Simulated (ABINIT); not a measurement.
SnS: effective mass calculation (part 1 of 2)

- system: SnS (Fm-3m, 2 atoms in the cell)
- method: Kohn-Sham DFT of a periodic cell, PBEsol, PseudoDojo NC SR PBEsol v0.4.1 standard, no spin polarisation (ABINIT 10.8.3)

The structure derives from an entry of the Crystallography Open Database.

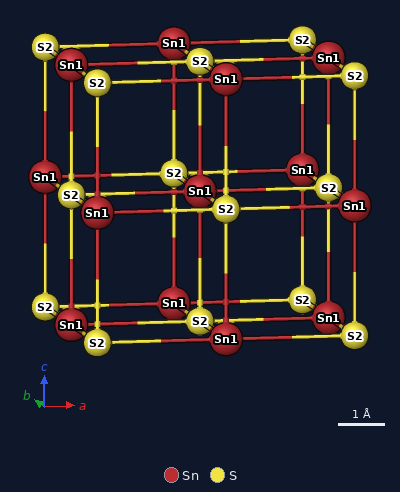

Figure 1. The structure (ball-and-stick view of the cell 4 times as large as that of the calculation, set on its symmetry axes, seen slightly off an axis; atoms are numbered from 1 in the order of the input). Near neighbours in the crystal (not all of them lie inside the picture): Sn has 6 S at 2.90 Å; S has 6 Sn at 2.90 Å.

### Input file
```
# Datasets
ndtset 3

# Pseudopotentials
pp_dirpath "./"
pseudos "Sn.upf, S.upf"

# Structure
acell 7.7501813124 7.7501813124 7.7501813124
rprim
     0.0000000000     0.7071067812     0.7071067812
     0.7071067812     0.0000000000     0.7071067812
     0.7071067812     0.7071067812     0.0000000000
ntypat 2
znucl 50 16
natom 2
typat 1 2
xred
            1/2            1/2            1/2
            0.0            0.0            0.0

# Plane-wave basis
ecut 32.0

# Exchange and correlation
ixc -116133

# Bands and occupations
occopt 1

# SCF cycle
nstep 80
diemac 6.0

# Output
iomode 3
prteig 0
prtebands 0

# Dataset 1: ground state
kptopt1 1
ngkpt1 6 6 6
nshiftk1 1
shiftk1 0.0 0.0 0.0
nband1 10
tolvrs1 1.0e-14
prtden1 1
prtwf1 0

# Datasets 2 and 3: the band edges
kptopt2 0
nkpt2 1
kpt2
  1/2 0.0 0.0
istwfk2 1*1
nband2 16
getden2 1
kptopt3 0
nkpt3 1
kpt3
  1/2 0.0 0.0
istwfk3 1*1
nband3 16
getden3 1

# Dataset 2: bands at fixed density
iscf2 -2
nbdbuf2 2
tolwfr2 1.0e-20
nstep2 200

# Dataset 3: effective masses
iscf3 -3
getwfk3 2
rfelfd3 2
rfdir3 1 1 1
nqpt3 1
qpt3 0.0 0.0 0.0
tolwfr3 1.0e-20
nbdbuf3 2
nstep3 200
efmas3 1
efmas_bands3 10 11
efmas_calc_dirs3 1
efmas_n_dirs3 5
efmas_dirs3
  1 0 0
  0 1 0
  0 0 1
  1 1 0
  1 1 1
efmas_ntheta3 100
prtwf3 0
prtden3 0
prtpot3 0
```

Machine: 1 thread of Arm Neoverse V2, 24 GiB of memory available, shared host.

Command:
```bash
abinit run.abi > log 2>&1
```

### Output
```
.Version 10.8.3 of ABINIT
 DATASET    1 : space group Fm -3 m (#225); Bravais cF (face-center cubic)
================================================================================
 Values of the parameters that define the memory need for DATASET  1.
     intxc =       0    ionmov =       0      iscf =       7    lmnmax =       6
     lnmax =       6     mgfft =      40  mpssoang =       3    mqgrid =    3001
     natom =       2  nloc_mem =       1    nspden =       1   nspinor =       1
    nsppol =       1      nsym =      48    n1xccc =    2501    ntypat =       2
    occopt =       1   xclevel =       2
       mpw =        2859          nfft =       64000          nkpt =          16
================================================================================
================================================================================

 DATASET    2 : space group Fm -3 m (#225); Bravais cF (face-center cubic)
================================================================================
 Values of the parameters that define the memory need for DATASET  2.
     intxc =       0    ionmov =       0      iscf =      -2    lmnmax =       6
     lnmax =       6     mgfft =      40  mpssoang =       3    mqgrid =    3001
     natom =       2  nloc_mem =       1    nspden =       1   nspinor =       1
    nsppol =       1      nsym =      48    n1xccc =    2501    ntypat =       2
    occopt =       1   xclevel =       2
       mpw =        2824          nfft =       64000          nkpt =           1
================================================================================
================================================================================

 DATASET    3 : space group Fm -3 m (#225); Bravais cF (face-center cubic)
================================================================================
 Values of the parameters that define the memory need for DATASET  3 (RF).
     intxc =       0      iscf =      -3    lmnmax =      18     lnmax =       6
     mgfft =      40  mpssoang =       3    mqgrid =    3001     natom =       2
  nloc_mem =       1    nspden =       1   nspinor =       1    nsppol =       1
      nsym =      48    n1xccc =    2501    ntypat =       2    occopt =       1
   xclevel =       2
      nfft =       64000          nkpt =           1
================================================================================
================================================================================

--------------------------------------------------------------------------------
------------- Echo of variables that govern the present computation ------------
--------------------------------------------------------------------------------
 -outvars: echo values of preprocessed input variables --------
            acell      7.7501813124E+00  7.7501813124E+00  7.7501813124E+00 Bohr
              amu      1.18710000E+02  3.20660000E+01
           diemac      6.00000000E+00
             ecut      3.20000000E+01 Hartree
           getden1          0
           getden2          1
           getden3          1
           getwfk1          0
           getwfk2          0
           getwfk3          2
             iscf1          7
             iscf2         -2
             iscf3         -3
              ixc     -116133
           jdtset        1    2    3
           kptopt1          1
           kptopt2          0
           kptopt3          0
         kptrlatt        6    0    0      0    6    0      0    0    6
          kptrlen1     4.65010879E+01
          kptrlen2     3.00000000E+01
          kptrlen3     3.00000000E+01
            natom           2
            nband1         10
            nband2         16
            nband3         16
           nbdbuf1          0
           nbdbuf2          2
           nbdbuf3          2
           ndtset           3
            ngfft          40      40      40
             nkpt1         16
             nkpt2          1
             nkpt3          1
             nqpt1          0
             nqpt2          0
             nqpt3          1
            nstep1         80
            nstep2        200
            nstep3        200
             nsym          48
           ntypat           2
        optdriver1          0
        optdriver2          0
        optdriver3          1
           prtden1          1
           prtden2          1
           prtden3          0
        prtebands           0
           prteig           0
            prtwf1          0
            prtwf2          1
            prtwf3          0
           rfelfd1          0
           rfelfd2          0
           rfelfd3          2
            rprim      0.0000000000E+00  7.0710678120E-01  7.0710678120E-01
                       7.0710678120E-01  0.0000000000E+00  7.0710678120E-01
                       7.0710678120E-01  7.0710678120E-01  0.0000000000E+00
           shiftk1     0.00000000E+00  0.00000000E+00  0.00000000E+00
           shiftk2     5.00000000E-01  5.00000000E-01  5.00000000E-01
           shiftk3     5.00000000E-01  5.00000000E-01  5.00000000E-01
          spgroup         225
           tolvrs1     1.00000000E-14
           tolvrs2     0.00000000E+00
           tolvrs3     0.00000000E+00
           tolwfr1     0.00000000E+00
           tolwfr2     1.00000000E-20
           tolwfr3     1.00000000E-20
            typat      1  2
           useylm1          0
           useylm2          0
           useylm3          1
           xangst      2.8999999981E+00  2.8999999981E+00  2.8999999981E+00
                       0.0000000000E+00  0.0000000000E+00  0.0000000000E+00
            xcart      5.4802057615E+00  5.4802057615E+00  5.4802057615E+00
                       0.0000000000E+00  0.0000000000E+00  0.0000000000E+00
             xred      5.0000000000E-01  5.0000000000E-01  5.0000000000E-01
                       0.0000000000E+00  0.0000000000E+00  0.0000000000E+00
            znucl       50.00000   16.00000

================================================================================

 chkinp: Checking input parameters for consistency, jdtset=   1.

 chkinp: Checking input parameters for consistency, jdtset=   2.

 chkinp: Checking input parameters for consistency, jdtset=   3.

================================================================================
== DATASET  1 ==================================================================

--- !DatasetInfo
iteration_state: {dtset: 1, }
dimensions: {natom: 2, nkpt: 16, mband: 10, nsppol: 1, nspinor: 1, nspden: 1, mpw: 2859, }
cutoff_energies: {ecut:  32.0, pawecutdg:  -1.0, }
electrons: {nelect:   2.00000000E+01, charge:   0.00000000E+00, occopt:   1.00000000E+00, tsmear:   1.00000000E-02, }
meta: {optdriver: 0, ionmov: 0, optcell: 0, iscf: 7, paral_kgb: 0, }
...

 Real(R)+Recip(G) space primitive vectors, cartesian coordinates (Bohr,Bohr^-1):
 R(1)=  0.0000000  5.4802058  5.4802058  G(1)= -0.0912375  0.0912375  0.0912375
 R(2)=  5.4802058  0.0000000  5.4802058  G(2)=  0.0912375 -0.0912375  0.0912375
 R(3)=  5.4802058  5.4802058  0.0000000  G(3)=  0.0912375  0.0912375 -0.0912375
 Unit cell volume ucvol=  3.2917026E+02 bohr^3
 Angles (23,13,12)=  6.00000000E+01  6.00000000E+01  6.00000000E+01 degrees

 getcut: wavevector=  0.0000  0.0000  0.0000  ngfft=  40  40  40
         ecut(hartree)=     32.000   => boxcut(ratio)=   2.02679

--- Pseudopotential description ------------------------------------------------
- pspini: atom type   1  psp file is ./Sn.upf
  50.00000  14.00000  180301                  znucl, zion, pspdat
12 -116133 2 -1 1628                          pspcod,pspxc,lmax,lloc,mmax
     nproj     2     2     2

- pspini: atom type   2  psp file is ./S.upf
  16.00000   6.00000  180301                  znucl, zion, pspdat
12 -116133 2 -1 1146                          pspcod,pspxc,lmax,lloc,mmax
     nproj     2     2     2

   8.23285299E+02                                ecore*ucvol(ha*bohr**3)
--------------------------------------------------------------------------------

================================================================================

--- !BeginCycle
iteration_state: {dtset: 1, }
solver: {iscf: 7, nstep: 80, nline: 4, wfoptalg: 0, }
tolerances: {tolvrs: 1.00E-14, }
...

     iter   Etot(hartree)      deltaE(h)  residm     vres2
 ETOT  1  -88.463624564727    -8.846E+01 5.646E-01 2.902E+02
 ETOT  2  -89.633493258149    -1.170E+00 3.263E-03 2.738E+02
 ETOT  3  -89.676030114298    -4.254E-02 1.767E-03 2.126E+01
 ETOT  4  -89.677933650063    -1.904E-03 2.962E-04 1.175E+01
 ETOT  5  -89.679683481037    -1.750E-03 2.627E-04 8.807E-01
 ETOT  6  -89.679860944388    -1.775E-04 5.988E-05 4.259E-03
 ETOT  7  -89.679864102743    -3.158E-06 3.732E-05 4.552E-04
 ETOT  8  -89.679865050473    -9.477E-07 7.791E-06 5.773E-06
 ETOT  9  -89.679865352694    -3.022E-07 4.763E-06 7.061E-08
 ETOT 10  -89.679865459630    -1.069E-07 9.936E-07 2.928E-09
 ETOT 11  -89.679865497776    -3.815E-08 6.050E-07 6.212E-10
 ETOT 12  -89.679865511402    -1.363E-08 1.272E-07 2.794E-10
 ETOT 13  -89.679865516277    -4.875E-09 7.712E-08 1.338E-10
 ETOT 14  -89.679865518021    -1.745E-09 1.637E-08 7.665E-12
 ETOT 15  -89.679865518652    -6.310E-10 9.874E-09 1.658E-11
 ETOT 16  -89.679865518872    -2.193E-10 2.115E-09 2.159E-10
 ETOT 17  -89.679865518954    -8.212E-11 1.269E-09 3.743E-10
 ETOT 18  -89.679865518983    -2.872E-11 2.743E-10 3.988E-10
 ETOT 19  -89.679865518994    -1.137E-11 1.636E-10 3.768E-10
 ETOT 20  -89.679865519000    -5.926E-12 3.568E-11 3.666E-10
 ETOT 21  -89.679865519002    -1.776E-12 2.116E-11 3.545E-10
 ETOT 22  -89.679865518996     5.770E-12 4.658E-12 5.015E-10
 ETOT 23  -89.679865518996    -4.263E-13 2.744E-12 4.761E-10
 ETOT 24  -89.679865518999    -2.430E-12 6.099E-13 6.003E-10
 ETOT 25  -89.679865518999    -1.421E-14 3.627E-13 2.122E-10
 ETOT 26  -89.679865519005    -6.082E-12 7.857E-14 2.186E-12
 ETOT 27  -89.679865519001     3.837E-12 4.526E-14 1.263E-12
 ETOT 28  -89.679865518998     3.354E-12 9.854E-15 8.657E-16

 At SCF step   28       vres2   =  8.66E-16 < tolvrs=  1.00E-14 =>converged.

 Cartesian components of stress tensor (hartree/bohr^3)
  sigma(1 1)=  9.77774259E-05  sigma(3 2)=  0.00000000E+00
  sigma(2 2)=  9.77774259E-05  sigma(3 1)=  0.00000000E+00
  sigma(3 3)=  9.77774259E-05  sigma(2 1)=  0.00000000E+00

--- !ResultsGS
iteration_state: {dtset: 1, }
comment   : Summary of ground state results
lattice_vectors:
- [  0.0000000,   5.4802058,   5.4802058, ]
- [  5.4802058,   0.0000000,   5.4802058, ]
- [  5.4802058,   5.4802058,   0.0000000, ]
lattice_lengths: [   7.75018,    7.75018,    7.75018, ]
lattice_angles: [ 60.000,  60.000,  60.000, ] # degrees, (23, 13, 12)
lattice_volume:   3.2917026E+02
convergence: {deltae:  3.354E-12, res2:  8.657E-16, residm:  9.854E-15, diffor: null, }
etotal    :  -8.96798655E+01
entropy   :   0.00000000E+00
fermie    :   1.91916651E-01
cartesian_stress_tensor: # hartree/bohr^3
- [  9.77774259E-05,   0.00000000E+00,   0.00000000E+00, ]
- [  0.00000000E+00,   9.77774259E-05,   0.00000000E+00, ]
- [  0.00000000E+00,   0.00000000E+00,   9.77774259E-05, ]
pressure_GPa:  -2.8767E+00
xred      :
- [  5.0000E-01,   5.0000E-01,   5.0000E-01, Sn]
- [  0.0000E+00,   0.0000E+00,   0.0000E+00,  S]
cartesian_forces: # hartree/bohr
- [ -0.00000000E+00,  -0.00000000E+00,  -0.00000000E+00, ]
- [ -0.00000000E+00,  -0.00000000E+00,  -0.00000000E+00, ]
force_length_stats: {min:   0.00000000E+00, max:   0.00000000E+00, mean:   0.00000000E+00, }
...

 Integrated electronic density in atomic spheres:
 ------------------------------------------------
 Atom  Sphere_radius  Integrated_density
    1        2.00000         10.53077291
    2        2.00000          3.82407736
================================================================================

 ----iterations are completed or convergence reached----

 Mean square residual over all n,k,spin=   61.834E-18; max=  98.539E-16
 reduced coordinates (array xred) for    2 atoms
       0.500000000000      0.500000000000      0.500000000000
       0.000000000000      0.000000000000      0.000000000000
 rms dE/dt=  0.0000E+00; max dE/dt=  0.0000E+00; dE/dt below (all hartree)
    1       0.000000000000      0.000000000000      0.000000000000
    2       0.000000000000      0.000000000000      0.000000000000

 cartesian coordinates (angstrom) at end:
    1      2.89999999809231     2.89999999809231     2.89999999809231
    2      0.00000000000000     0.00000000000000     0.00000000000000

 cartesian forces (hartree/bohr) at end:
    1     -0.00000000000000    -0.00000000000000    -0.00000000000000
    2     -0.00000000000000    -0.00000000000000    -0.00000000000000
 frms,max,avg= 0.0000000E+00 0.0000000E+00   0.000E+00  0.000E+00  0.000E+00 h/b

 cartesian forces (eV/Angstrom) at end:
    1     -0.00000000000000    -0.00000000000000    -0.00000000000000
    2     -0.00000000000000    -0.00000000000000    -0.00000000000000
 frms,max,avg= 0.0000000E+00 0.0000000E+00   0.000E+00  0.000E+00  0.000E+00 e/A
 length scales=  7.750181312400  7.750181312400  7.750181312400 bohr
              =  4.101219328106  4.101219328106  4.101219328106 angstroms
 Fermi (or HOMO) energy (hartree) =   0.19192   Average Vxc (hartree)=  -0.37503
 Eigenvalues (hartree) for nkpt=  16  k points:
 kpt#   1, nband= 10, wtk=  0.00463, kpt=  0.0000  0.0000  0.0000 (reduced coord)
  -0.59715   -0.59715   -0.59715   -0.59687   -0.59687   -0.32041    0.01610    0.09965
   0.09965    0.09965
 prteigrs : prtvol=0 or 1, do not print more k-points.

--- !EnergyTerms
iteration_state     : {dtset: 1, }
comment             : Components of total free energy in Hartree
kinetic             :  5.07371416649089E+01
hartree             :  1.97484845102421E+01
xc                  : -2.49324857402198E+01
Ewald energy        : -5.68757442741187E+01
psp_core            :  2.50109259315539E+00
local_psp           : -6.01664366481150E+01
non_local_psp       : -2.06919176248505E+01
total_energy        : -8.96798655189976E+01
total_energy_eV     : -2.44031345912508E+03
band_energy         : -6.15127243517630E+00
...

 Cartesian components of stress tensor (hartree/bohr^3)
  sigma(1 1)=  9.77774259E-05  sigma(3 2)=  0.00000000E+00
  sigma(2 2)=  9.77774259E-05  sigma(3 1)=  0.00000000E+00
  sigma(3 3)=  9.77774259E-05  sigma(2 1)=  0.00000000E+00
```
